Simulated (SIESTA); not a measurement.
# BN: 7 runs along one coordinate

System: BN (P6₃/mmc, 4 atoms in the cell).
Method: Kohn-Sham DFT of a periodic cell, PBE, PseudoDojo 0.4 standard, converted to PSML, no spin polarisation (SIESTA 5.4.2).

The 7 runs differ only in the geometry, by an even scaling of the cell at fixed fractional positions. The structure derives from an entry of the Crystallography Open Database.

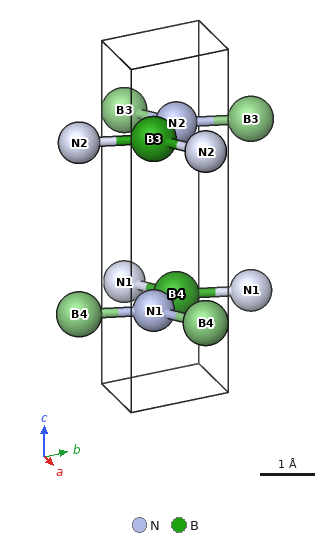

Figure 1. The structure of run 4 (ball-and-stick view of the cell of the calculation, seen slightly off an axis; neighbours outside the cell are drawn fainter; atoms are numbered from 1 in the order of the input). An atom can appear more than once, as a periodic image.

## Input of run 4
```
SystemName                      BN
SystemLabel                     BN
NumberOfSpecies                 2
NumberOfAtoms                   4
%block ChemicalSpeciesLabel
  1   7 N
  2   5 B
%endblock ChemicalSpeciesLabel

LatticeConstant                 1.0 Ang
%block LatticeVectors
     2.4982400000     0.0000000000     0.0000000000
    -1.2491200000     2.1635393048     0.0000000000
     0.0000000000     0.0000000000     6.6357000000
%endblock LatticeVectors
AtomicCoordinatesFormat         Fractional
%block AtomicCoordinatesAndAtomicSpecies
     0.6666666667     0.3333333333     0.2500000000  1  N
     0.3333333333     0.6666666667     0.7500000000  1  N
     0.6666666667     0.3333333333     0.7500000000  2  B
     0.3333333333     0.6666666667     0.2500000000  2  B
%endblock AtomicCoordinatesAndAtomicSpecies

%block kgrid.MonkhorstPack
   12   0   0  0.0
    0  12   0  0.0
    0   0   4  0.0
%endblock kgrid.MonkhorstPack
XC.Functional                   GGA
XC.Authors                      PBE
PAO.BasisSize                   DZP
PAO.EnergyShift                 0.003 Ry
Mesh.Cutoff                     800 Ry
OccupationFunction              FD
ElectronicTemperature           0.05 eV
MaxSCFIterations                120
SCF.MustConverge                false
SCF.Mixer.Method                Pulay
SCF.Mixer.Weight                0.25
SCF.Mixer.History               8
SCF.DM.Tolerance                5.0e-05
SCF.H.Tolerance                 1.0e-03 eV
WriteForces                     true
Charge.Mulliken                 end
Charge.Hirshfeld                end
Charge.Voronoi                  end
SaveRho                         true
SaveElectrostaticPotential      true
```

Command:
```bash
siesta < BN.fdf > BN.out 2>&1
```

Lattice vectors (Å) and fractional positions of run 4:
```
   2.498240    0.000000    0.000000
  -1.249120    2.163539    0.000000
   0.000000    0.000000    6.635700
N   0.666667  0.333333  0.250000
N   0.333333  0.666667  0.750000
B   0.666667  0.333333  0.750000
B   0.333333  0.666667  0.250000
```

Run 6 has the same physical settings and fractional positions; its lattice vectors (Å) are:
```
   2.531115    0.000000    0.000000
  -1.265558    2.192010    0.000000
   0.000000    0.000000    6.723022
```

## Results, with one run withheld

| run | volume per atom (Å³) | free energy per atom, from the lowest run given (meV) | pressure (GPa) | gap on the mesh (eV) |
| --- | --- | --- | --- | --- |
| 1 | 8.429 | 66.05 | 27.12 | 4.34 |
| 2 | 8.608 | 39.47 | 20.48 | 4.32 |
| 3 | 8.787 | 19.97 | 14.46 | 4.29 |
| 4 | 8.967 | 6.97 | 8.86 | 4.27 |
| 5 | 9.146 | 0.00 | 3.66 | 4.24 |
| 6 | 9.325 | ? | ? | ? |
| 7 | 9.505 | 2.20 | −5.27 | 4.19 |

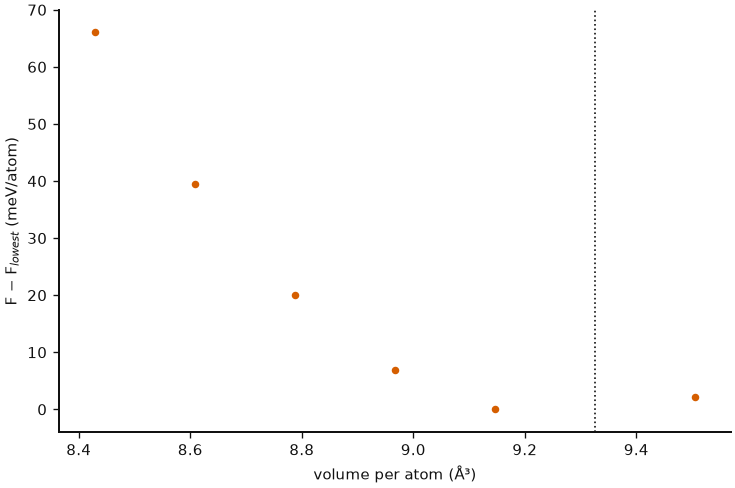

Figure 2. Free energy per atom of the runs given; the dotted line marks run 6.

Fit the runs given and predict run 6.

A cubic polynomial in V^(−2/3) (the Birch–Murnaghan form), fitted to the 6 runs given, misses them by at most 0.01 meV per atom. With x = V^(−2/3) − 0.23293 Å⁻², it reads F = 11.388 + 3934.1 x + 2.9571e+05 x² − 4.3128e+05 x³ (meV per atom). At run 6 it gives −1.44 meV per atom, and the run itself gives −1.40. The slope of the fit gives a pressure −dF/dV of −1.03 GPa there, and the run prints −1.07 GPa. The fit has its minimum at 9.285 Å³ per atom, where V d²F/dV² gives 239 GPa. Cell shape and fractional positions are held, so this is the stiffness under even scaling; the relaxed bulk modulus wasn't computed and can be far lower in a crystal of layers, chains or molecules like this one. The gap on the mesh goes, without turning, from 4.34 eV in run 1 to 4.19 eV in run 7; run 6 has 4.21 eV. These are gaps of this functional on this mesh, which can miss the band edges; they aren't the measured gap.

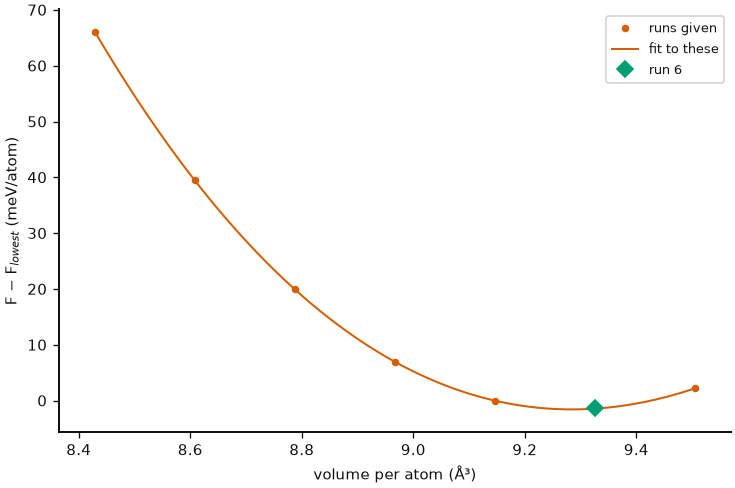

Figure 3. The fit and the withheld run.

## Some lines of the output (run 6)
```
[...]
outcell: Cell volume (Ang**3)        :     37.3009
stepf: Fermi-Dirac step function
siesta: Etot    =      -726.406332
siesta: FreeEng =      -726.406332
        iscf     Eharris(eV)        E_KS(eV)     FreeEng(eV)     dDmax    Ef(eV) dHmax(eV)
siesta: E_KS(eV) =             -728.9355
siesta: E_KS - E_eggbox =      -728.9355
siesta: Etot    =      -728.935455
siesta: FreeEng =      -728.935455
siesta:         Fermi =      -4.851548
siesta: Cell volume =         37.300876 Ang**3
    Orbital volume contribution        =           2.768583 eV
```

Notes: Points of doubt noted for this run: mulliken charges of long orbitals. With a small basis of atomic orbitals these values can differ much from converged plane-wave results.

Cost: 7 timed runs behind this (PBE single point; inputs of 4 atoms) needed 94 s to 1.9 min of wall time each (median 1.8 min), on one thread of Arm Neoverse V1. The hosts were shared, so the times are rough.
